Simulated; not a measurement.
**Field-gradient calculation of Ba4Ti4ClO11 (charge +1) (part 1 of 2)**

- system: Ba4Ti4ClO11 (defect cell, 20 atoms in the cell, total charge +1)
- method: DFT, PBE, plane-wave PAW, default files, scalar-relativistic, no spin polarisation

The structure derives from an entry of the Crystallography Open Database. It belongs to a series of runs on one base structure; here: Cl on a O site, charge +1, host positions. Figures and captions count atoms from 1; the log counts them from 0 in places.

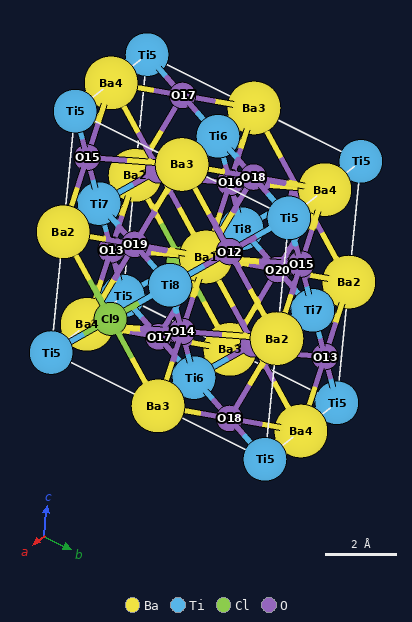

**Figure 1.** The structure (ball-and-stick view of the cell of the calculation, seen slightly off an axis; atoms are numbered from 1 in the order of the input).

Summary:

| quantity | value |
| --- | --- |
| outcome | converged |
| electrons treated | 160 |
| free energy | −41158.9472 eV |
| Fermi energy | 11.459 eV |
| gap on the k-point mesh | 1.33 eV |
| pressure | 16.09 GPa |
| field gradient V_zz (10²¹ V/m²) | Ba 3.43, Ba 3.43, Ba 3.43, Ba 3.43, Ti −0.70, Ti −0.28, Ti −0.28, Ti −0.70 (the first 8 of 20 sites) |
| largest force (length of the vector) | 9.954 eV/Å |
| hardware | 1 thread of Arm Neoverse V1, 24 GiB of memory available, shared host |
| wall time | 21 s |
| peak memory | 0.71 GiB |

Remarks:

The program warns: the field gradients leave out spin–orbit coupling.

The input:
```yaml
crystal:
  lattice:
    - [-4.006, 4.006, 4.006]
    - [4.006, -4.006, 4.006]
    - [4.006, 4.006, -4.006]
  atoms:
    - { symbol: Ba, position: [0.5, 0.5, 0.5] }
    - { symbol: Ba, position: [0.0, 0.0, 0.5] }
    - { symbol: Ba, position: [0.0, 0.5, 0.0] }
    - { symbol: Ba, position: [0.5, 0.0, 0.0] }
    - { symbol: Ti, position: [0.0, 0.0, 0.0] }
    - { symbol: Ti, position: [0.5, 0.5, 0.0] }
    - { symbol: Ti, position: [0.5, 0.0, 0.5] }
    - { symbol: Ti, position: [0.0, 0.5, 0.5] }
    - { symbol: Cl, position: [0.0, 0.25, 0.25] }
    - { symbol: O, position: [0.5, 0.75, 0.25] }
    - { symbol: O, position: [0.5, 0.25, 0.75] }
    - { symbol: O, position: [0.0, 0.75, 0.75] }
    - { symbol: O, position: [0.25, 0.0, 0.25] }
    - { symbol: O, position: [0.75, 0.5, 0.25] }
    - { symbol: O, position: [0.75, 0.0, 0.75] }
    - { symbol: O, position: [0.25, 0.5, 0.75] }
    - { symbol: O, position: [0.25, 0.25, 0.0] }
    - { symbol: O, position: [0.75, 0.75, 0.0] }
    - { symbol: O, position: [0.75, 0.25, 0.5] }
    - { symbol: O, position: [0.25, 0.75, 0.5] }
total_charge: 1
kpoints:
  mp_grid: { grid: [3, 3, 3] }
scf:
  occupations: { method: fermi_dirac, width: 0.01 }
hamiltonian:
  xc: pbe
  pseudopotentials: { kind: paw }
output:
  forces: true
  stress: true
  populations: true
  efg:
    quadrupole_moments_barn: { Ba: 0.236, Ti: 0.247, Cl: -0.08112, O: -0.02558 }
    contact_densities: true
```

Launched with:
```bash
dft run input.yaml --threads 1 --pin off --max-ram 3072MiB --backend cpu --events-out ev --progress --plain --runs-dir out
```

Log:
```
Ba: output.efg is read without spin–orbit coupling, which moves field gradients at and beside such atoms by some per cent and up to a factor of two; PAW files take it under magnetization.noncollinear and magnetization.spin_orbit
Engine: dft, aarch64-unknown-linux-gnu
Pseudopotentials: kind: paw
Pseudopotential: Ba, paw, valence charge 10, recommended cutoff 420 eV (normal), Ba.paw
Pseudopotential: Ti, paw, valence charge 12, recommended cutoff 420 eV (normal), Ti.paw
Pseudopotential: Cl, paw, valence charge 7, recommended cutoff 420 eV (normal), Cl.paw
Pseudopotential: O, paw, valence charge 6, recommended cutoff 420 eV (normal), O.paw
Functional definition: PBE
  parameter kappa = 0.804
  parameter beta = 0.06672455060314922
  exchange = pbe_x(kappa = kappa, mu = beta*pi^2/3)
  correlation = pbe_c(beta = beta)
Crystal: 20 atoms, lattice volume = 257.154 Å³
Basis set: ecut = 420 eV, 5017 PW (Γ), exchange–correlation on 96×96×96 points (8 copies of the dense FFT grid, shifted against one another)
Bands: 100, of which v1, the nominal top of the filled ones, is band 80 counted from 1 (79 counted from 0)
Symmetry: 16 space group operations
Space group: I4/mmm (ITA 139), of the structure as read, at distance tolerance 6.4e-5 Å
k-points: 6 of 27
Non-local potential: Ba, projectors of the file, l = 0: 3, l = 1: 2, l = 2: 2, l = 3: 2
Non-local potential: Ti, projectors of the file, l = 0: 3, l = 1: 2, l = 2: 3, l = 3: 1
Non-local potential: Cl, projectors of the file, l = 0: 2, l = 1: 2, l = 2: 2
Non-local potential: O, projectors of the file, l = 0: 2, l = 1: 2, l = 2: 1
PAW form: soft (Blöchl's): semilocal exchange-correlation on the pseudo side does not see the compensation charge
PAW one-centre angular grid: Ba, 194 points (default); XC on 64 Gauss nodes
PAW one-centre angular grid: Ti, 590 points (default); XC on 64 Gauss nodes
PAW one-centre angular grid: Cl, 110 points (default); XC on 64 Gauss nodes
PAW one-centre angular grid: O, 110 points (default); XC on 64 Gauss nodes
Initial density: superposition of atomic densities (neutral atoms scaled as one to the charged cell's electrons: chi_scale 0, normalization atom), corrected by the library's trained network
Initial wavefunctions: pseudopotential atomic-orbital guess
Functional: x = pbe(κ = 0.804, μ = 0.2195149727645171), c = pbe(β = 0.06672455060314922)
SCF iter   1: F=—  HF=-41159.008417 eV  |F-HF|=—  |Δ(HF+E_count)|=         —  Δρ=1.04e-2  dr2=2.21e-1  ethr=1.77e-3  ⟨swp⟩=5.8  Hψ=2463  notcnv=0  defer=7
preconditioner: auto → Resta (q_TF=auto, 2.521 Å⁻¹)  ε∞=6.1  [insulator: Δε(μ)=1.309 eV  Ē_g=11.656 eV  σ=0.010 eV  W_gap=1.00  n_scr=78 (ndim 8)  ℏωp=26.2 eV  f_vac=0.000  D(μ)=0.00/eV (n_scr^D=0)  ε∞_Penn≈6.1]
SCF iter   2: F=—  HF=-41158.950927 eV  |F-HF|=—  |Δ(HF+E_count)|=   5.75e-2  Δρ=3.80e-3  dr2=3.65e-2  ethr=1.38e-4  ⟨swp⟩=2.3  Hψ=915  notcnv=0  defer=83
SCF iter   3: F=—  HF=-41158.947540 eV  |F-HF|=—  |Δ(HF+E_count)|=   3.39e-3  Δρ=1.09e-3  dr2=3.37e-3  ethr=2.28e-5  ⟨swp⟩=2.8  Hψ=1052  notcnv=0  defer=83
SCF iter   4: F=—  HF=-41158.947601 eV  |F-HF|=—  |Δ(HF+E_count)|=   6.01e-5  Δρ=1.72e-4  dr2=8.33e-5  ethr=2.10e-6  ⟨swp⟩=2.2  Hψ=878  notcnv=0  defer=83
SCF iter   5: F=—  HF=-41158.947215 eV  |F-HF|=—  |Δ(HF+E_count)|=   3.86e-4  Δρ=4.51e-5  dr2=4.54e-6  ethr=5.21e-8  ⟨swp⟩=2.0  Hψ=1017  notcnv=0  defer=83
SCF iter   6: F=—  HF=-41158.947218 eV  |F-HF|=—  |Δ(HF+E_count)|=   2.84e-6  Δρ=1.05e-5  dr2=3.60e-7  ethr=2.84e-9  ⟨swp⟩=2.0  Hψ=1000  notcnv=0  defer=83
SCF iter   7: F=-41158.947218 eV  HF=-41158.947218 eV  |F-HF|=3.71e-10  |Δ(HF+E_count)|=   2.70e-7  Δρ=3.50e-6  dr2=2.99e-8  ethr=6.25e-11  ⟨swp⟩=12.2  Hψ=3189  notcnv=0
SCF 1 converged in 7 iterations: F = -41158.947218 eV  dr2 = 2.99e-8
  greatest PAW one-centre occupation: 0.999 electrons in one spin orbital (limit 2), on the Ti atom at site 6 (counted from 0), in its partial waves of l = 0
```

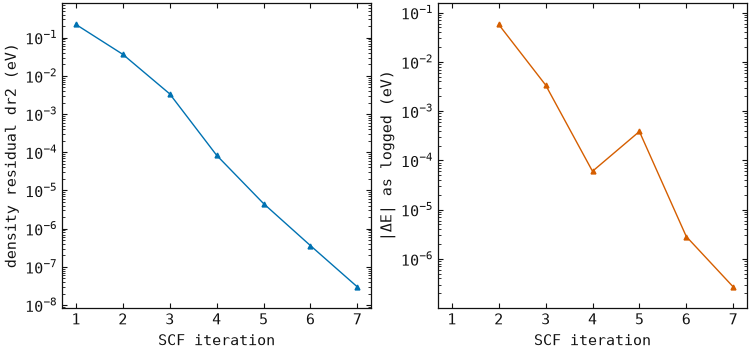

**Figure 2.** Convergence of the self-consistent field: density residual dr2 and size of the energy change against the SCF iteration. The residual falls at every step.

```
SCF converged after 7 iterations
Free energy (F): -41158.947218 eV
Harris-Foulkes:  -41158.947218 eV  (|F-HF|=3.71e-10)
Internal energy: -41158.947218 eV  (E = F + TS)
E sigma→0 (E₀):  -41158.947218 eV
Fermi energy:    11.459142 eV
--- Per-component energies (eV) ---
  E_band       = -503.540468
  E_kinetic    = 3869.655146
  E_local      = -8157.590636  (includes V_loc(G=0)·N_el)
  E_nonlocal   = 794.805777
  E_hartree    = 3197.209865
  E_xc         = -1995.790021
  E_vxc        = -2208.377871  (∫ρ·V_xc dr)
  E_paw        = -27478.973385  (= ΣΔE_a)
  E_vpaw       = -1196.474171  (= ΣTr[D̂ρ^β])
  E_aug_tail   = 0.026940  (compensation charges beyond the density's cutoff)
  E_ewald      = -11388.290903
  E_smearing   = -0.000000  (= −TS)
  E_closure    = 0.000000  (closes the sum)
  E_deformation_potential = 22.091184  (in the stress; not in F)
  Σ components = -41158.947218   (vs F -41158.947218, Δ=0.00e0)
--- Forces (eV/Å), atoms counted from 1 ---
  atom   1  Ba     0.00000000     1.24215430     1.24215430
  atom   2  Ba     0.00000000     1.24215430    -1.24215430
  atom   3  Ba     0.00000000    -1.24215430     1.24215430
  atom   4  Ba     0.00000000    -1.24215430    -1.24215430
  atom   5  Ti    -9.95397503     0.00000000    -0.00000000
  atom   6  Ti     0.00000000    -0.00000000    -0.00000000
  atom   7  Ti     0.00000000     0.00000000    -0.00000000
  atom   8  Ti     9.95397503    -0.00000000    -0.00000000
  atom   9  Cl     0.00000000    -0.00000000     0.00000000
  atom  10  O      0.00000000     0.00000000     0.00000000
  atom  11  O      0.00000000     0.00000000     0.00000000
  atom  12  O      0.00000000     0.00000000     0.00000000
  atom  13  O      0.25420122    -0.36573108     0.00000000
  atom  14  O     -0.25420122     0.36573108     0.00000000
  atom  15  O      0.25420122     0.36573108     0.00000000
  atom  16  O     -0.25420122    -0.36573108    -0.00000000
  atom  17  O      0.25420122     0.00000000    -0.36573108
  atom  18  O      0.25420122     0.00000000     0.36573108
  atom  19  O     -0.25420122    -0.00000000     0.36573108
  atom  20  O     -0.25420122    -0.00000000    -0.36573108
  max |Σ_I F_I| component: 5.55e-16 eV/Å
--- Stress (GPa, compression-positive) ---
       27.057217      -0.000000       0.000000
       -0.000000      10.606022      -0.000000
        0.000000      -0.000000      10.606022
  P = ⅓ Tr σ = 16.0898 GPa (160.898 kbar)
```
